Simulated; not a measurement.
**Mending a single-point calculation on W3N4**

System: W3N4 (P4mm, 7 atoms in the cell).
Method of the first run: DFT, PBEsol, plane waves, PAW, no spin polarisation.

The structure derives from an entry of the Crystallography Open Database. The run did not end well. Text and figures count atoms from 1; the logs count them from 0 in places.

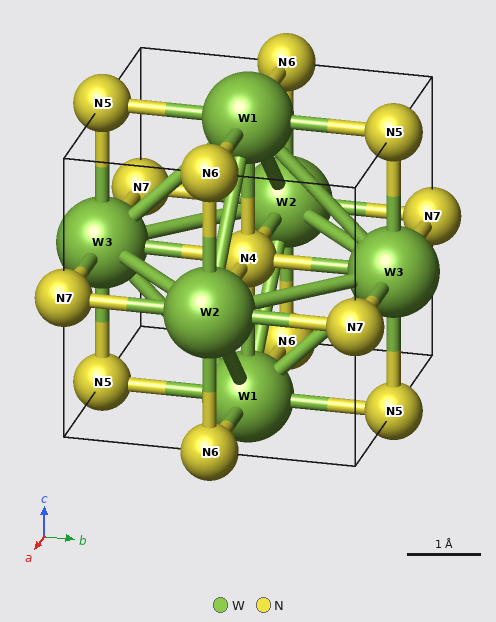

Fig. 1: The input geometry (ball-and-stick view of the cell of the calculation, seen at an oblique angle; atoms are numbered from 1 in the order of the input). An atom can appear more than once, as a periodic image. Near neighbours in the periodic cell (some may lie outside the picture): W has 6 N at 2.07 to 2.11 Å and 8 W at 2.96 Å; N has 6 W at 2.07 to 2.11 Å; N has 4 W at 2.09 Å.

## The input, the first run
```yaml
crystal:
  lattice:
    - [4.1798687708, 0.0, 0.0]
    - [0.0, 4.1798687708, 0.0]
    - [0.0, 0.0, 4.1798687708]
  atoms:
    - { symbol: W, position: [0.5, 0.5, 0.0] }
    - { symbol: W, position: [0.0, 0.5, 0.5] }
    - { symbol: W, position: [0.5, 0.0, 0.5] }
    - { symbol: "N", position: [0.5, 0.5, 0.4952151608] }
    - { symbol: "N", position: [0.5, 0.0, 0.0] }
    - { symbol: "N", position: [0.0, 0.5, 0.0] }
    - { symbol: "N", position: [0.0, 0.0, 0.5] }
basis:
  ecutwfc: 420
kpoints:
  mp_grid: { grid: [10, 10, 10] }
hamiltonian:
  xc: pbesol
scf:
  occupations: { method: gaussian, width: 0.15 }
  max_iter: 2
output:
  forces: true
  eigenvalues: true
  stress: true
```

Command:
```bash
dft run input.yaml --threads 2 --pin off --max-ram 5120MiB --backend cpu --events-out ev --progress --plain --runs-dir out
```

Hardware: 2 threads of Intel Xeon @ 2.70GHz, 189 GiB of memory available, shared host.

## Output, shortened to warnings, some set-up lines, iterations and results (the first run)
```
Error: did not converge after 2 iterations: dr2 = 2.19e-1 (threshold 1.00e-7), under the density mixer `msr1`, which `scf.mixing.algorithm: auto` chose by the deck's other keys (type `scf.mixing.algorithm: msr1` to keep it); raise `scf.max_iter`, which need not help a stalled SCF, or adjust the mixing (`scf.mixing`) or, under a smearing, its width (`scf.occupations.width`, in either direction: …
Basis set: ecut = 420 eV, 1365 PW (Γ), exchange–correlation on 60×60×60 points (8 copies of the dense FFT grid, shifted against one another)
Symmetry: 8 space group operations
k-points: 126 of 1000 (time reversal used)
Initial density: superposition of atomic densities (neutral atoms: chi_scale 0, normalization atom), corrected by the library's trained network
[...]
SCF iter   1: F=—  HF=-32285.274227 eV  |F-HF|=—  |Δ(HF+E_count)|=         —  Δρ=1.80e-2  dr2=2.35e-1  ethr=1.77e-3  ⟨swp⟩=5.7  Hψ=47158  notcnv=0
SCF iter   2: F=—  HF=-32285.267751 eV  |F-HF|=—  |Δ(HF+E_count)|=   6.48e-3  Δρ=1.72e-2  dr2=2.19e-1  ethr=3.78e-4  ⟨swp⟩=5.4  Hψ=34034  notcnv=0
Error: did not converge after 2 iterations: dr2 = 2.19e-1 (threshold 1.00e-7), under the density mixer `msr1`, which `scf.mixing.algorithm: auto` chose by the deck's other keys (type `scf.mixing.algorithm: msr1` to keep it); raise `scf.max_iter`, which need not help a stalled SCF, or adjust the …
```

Q: What should be changed in this input?

A: A setting was made wrong on purpose: too few SCF iterations. The cap is below what the field needs. The run did not converge: “did not converge after 2 iterations: dr2 = 2.19e-1 (threshold 1.00e-7), under the density mixer `msr1`, which `scf.mixing.algorithm: auto` chose by the deck's other keys (type `scf.mixing.algorithm: msr1` to keep it) …” Its last values aren't those of a finished run.

A run of the same system that converges differs from this input as follows (lines with − go, lines with + come):
```diff
-  max_iter: 2
```

## Output, shortened to warnings, some set-up lines, iterations and results (the second run)
```
Basis set: ecut = 420 eV, 1365 PW (Γ), exchange–correlation on 60×60×60 points (8 copies of the dense FFT grid, shifted against one another)
Symmetry: 8 space group operations
k-points: 126 of 1000 (time reversal used)
Initial density: superposition of atomic densities (neutral atoms: chi_scale 0, normalization atom), corrected by the library's trained network
[...]
SCF iter   1: F=—  HF=-32285.274896 eV  |F-HF|=—  |Δ(HF+E_count)|=         —  Δρ=1.82e-2  dr2=2.41e-1  ethr=1.77e-3  ⟨swp⟩=6.6  Hψ=19963  notcnv=0
SCF iter   2: F=—  HF=-32285.269338 eV  |F-HF|=—  |Δ(HF+E_count)|=   5.56e-3  Δρ=1.75e-2  dr2=2.29e-1  ethr=3.88e-4  ⟨swp⟩=2.0  Hψ=8816  notcnv=0  defer=84
SCF iter   3: F=—  HF=-32285.222831 eV  |F-HF|=—  |Δ(HF+E_count)|=   4.65e-2  Δρ=1.77e-3  dr2=2.61e-3  ethr=3.69e-4  ⟨swp⟩=2.0  Hψ=7564  notcnv=0  defer=84
SCF iter   4: F=—  HF=-32285.222295 eV  |F-HF|=—  |Δ(HF+E_count)|=   5.36e-4  Δρ=2.13e-4  dr2=3.74e-5  ethr=4.20e-6  ⟨swp⟩=2.0  Hψ=7122  notcnv=0  defer=67
SCF iter   5: F=—  HF=-32285.222504 eV  |F-HF|=—  |Δ(HF+E_count)|=   2.09e-4  Δρ=4.84e-5  dr2=2.94e-6  ethr=6.03e-8  ⟨swp⟩=2.2  Hψ=8250  notcnv=0  defer=36
SCF iter   6: F=—  HF=-32285.222504 eV  |F-HF|=—  |Δ(HF+E_count)|=   7.48e-7  Δρ=1.53e-5  dr2=2.16e-7  ethr=4.75e-9  ⟨swp⟩=2.0  Hψ=8035  notcnv=0  defer=36
SCF iter   7: F=-32285.222504 eV  HF=-32285.222504 eV  |F-HF|=6.73e-10  |Δ(HF+E_count)|=   4.51e-8  Δρ=3.69e-6  dr2=4.11e-9  ethr=1.61e-10  ⟨swp⟩=9.9  Hψ=20617  notcnv=0
SCF 1 converged in 7 iterations: F = -32285.222504 eV  dr2 = 4.11e-9
SCF converged after 7 iterations
Free energy (F): -32285.222504 eV
Harris-Foulkes:  -32285.222504 eV  (|F-HF|=6.73e-10)
Internal energy: -32285.191731 eV  (E = F + TS)
E sigma→0 (E₀):  -32285.207117 eV
Entropy (-TS):   -0.030773 eV (-4.396 meV/atom)
Fermi energy:    19.253812 eV
--- Per-component energies (eV) ---
  E_band       = -272.846481
  E_kinetic    = 1881.827245
  E_local      = -2921.082087  (includes V_loc(G=0)·N_el)
  E_nonlocal   = 189.862276
  E_hartree    = 1028.039164
  E_xc         = -1035.185816
  E_vxc        = -1021.841051  (∫ρ·V_xc dr)
  E_paw        = -25797.678388  (= ΣΔE_a)
  E_vpaw       = -457.690658  (= ΣTr[D̂ρ^β])
  E_aug_tail   = 0.000376  (compensation charges beyond the density's cutoff)
  E_ewald      = -5631.752274
  E_core_change = 0.777772  (= ΣΔE_core)
  E_smearing   = -0.030773  (= −TS)
  E_closure    = 0.000000  (closes the sum)
  Σ components = -32285.222504   (vs F -32285.222504, Δ=0.00e0)
--- Forces (eV/Å), atoms counted from 1 ---
  atom   1  W     -0.00000000     0.00000000    -0.37312020
  atom   2  W      0.00000000     0.00000000     0.14417958
  atom   3  W     -0.00000000     0.00000000     0.14417958
  atom   4  N      0.00000000     0.00000000     0.08798155
  atom   5  N      0.00000000     0.00000000     0.00213054
  atom   6  N     -0.00000000     0.00000000     0.00213054
  atom   7  N     -0.00000000     0.00000000    -0.00748167
  max |Σ_I F_I| component: 9.07e-8 eV/Å
--- Stress (GPa, compression-positive) ---
       -0.208615       0.000000       0.000000
        0.000000      -0.208615       0.000000
        0.000000       0.000000      -0.072392
  P = ⅓ Tr σ = -0.1632 GPa (-1.632 kbar)
```

## The two runs side by side

```tsv
quantity	the first run	the second run
outcome	not converged	converged
free energy per atom (eV)	–	−4612.1746
gap on the mesh (eV)	–	0.00
pressure (GPa)	–	−0.16
volume per atom (Å³)	–	10.43
largest force (eV/Å)	–	0.373
SCF iterations	–	7
irreducible k-points	–	126
plane waves at Γ	–	1365
wall time (shared host)	12 s	13 s
```

Notes on the second run: Spin–orbit coupling is left out, which matters for W.
